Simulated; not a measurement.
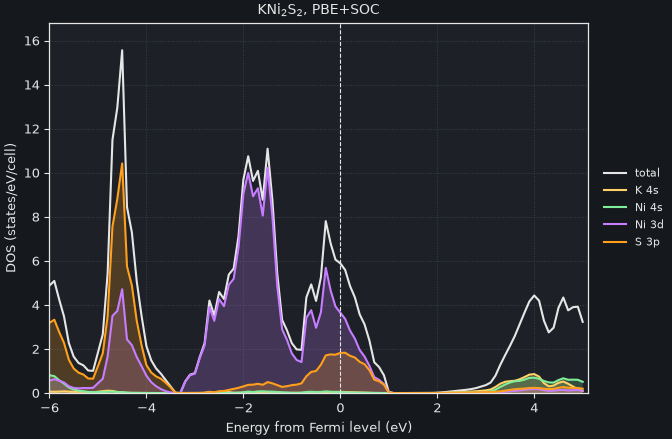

Density of states. Energies are counted from the Fermi level. The partial curves are projected on Löwdin-orthogonalised atomic shells; they sum to less than the total at higher energies, where shells without a projector contribute.

This input was run:

```
crystal:
  lattice:
    - [-1.9122559249, 1.9122559249, 6.3081437972]
    - [1.9122559249, -1.9122559249, 6.3081437972]
    - [1.9122559249, 1.9122559249, -6.3081437972]
  atoms:
    - { symbol: K, position: [0.0, 0.0, 0.0] }
    - { symbol: Ni, position: [0.75, 0.25, 0.5], spin: 2.0, spin_axis: [0.0, 0.0, 1.0] }
    - { symbol: Ni, position: [0.25, 0.75, 0.5], spin: 2.0, spin_axis: [0.0, 0.0, 1.0] }
    - { symbol: S, position: [0.3457121889, 0.3457121889, 0.0] }
    - { symbol: S, position: [0.6542878111, 0.6542878111, 0.0] }
basis:
  ecutwfc: 420
  ecutrho_ratio: 4
kpoints:
  mp_grid: { grid: [10, 10, 10] }
hamiltonian:
  xc: pbe
scf:
  occupations: { method: gaussian, width: 0.05 }
output:
  forces: true
  stress: true
  eigenvalues: true
  populations: true
  dos: { projected: true, de: 0.02 }
  write_density: true
  write_potential: true
  elf: true
  volumetric_format: npy
magnetization:
  noncollinear: true
  spin_orbit: true
```

Command:
```bash
dft run input.yaml --threads 4 --pin off --max-ram 7168MiB --backend cpu --events-out ev --progress --plain --runs-dir out
```

What is the density of states at the Fermi level?

It is a metal. The density of states at the Fermi level is about 5.8 per eV and cell (mean within 0.25 eV), or 1.2 per atom.

What carries the states at the Fermi level?

By projected weight, the states within 0.3 eV of the Fermi level are Ni 3d (70 %) and S 3p (30 %).

Where is the tallest peak in the window, and which states make it?

The tallest peak in the window is at −4.5 eV; by projected weight it is S 3p (70 %) and Ni 3d (30 %).

The run is magnetic, with a net spin moment of 1.1 μB a cell, so time reversal doesn't pair the spinor levels.

The PBE single point with spin-orbit coupling behind this (5 atoms in its input) took 1.8 min on 4 threads of Arm Neoverse V2, with a peak memory of 1.5 GiB. The host was shared with other jobs. The program was a development build.
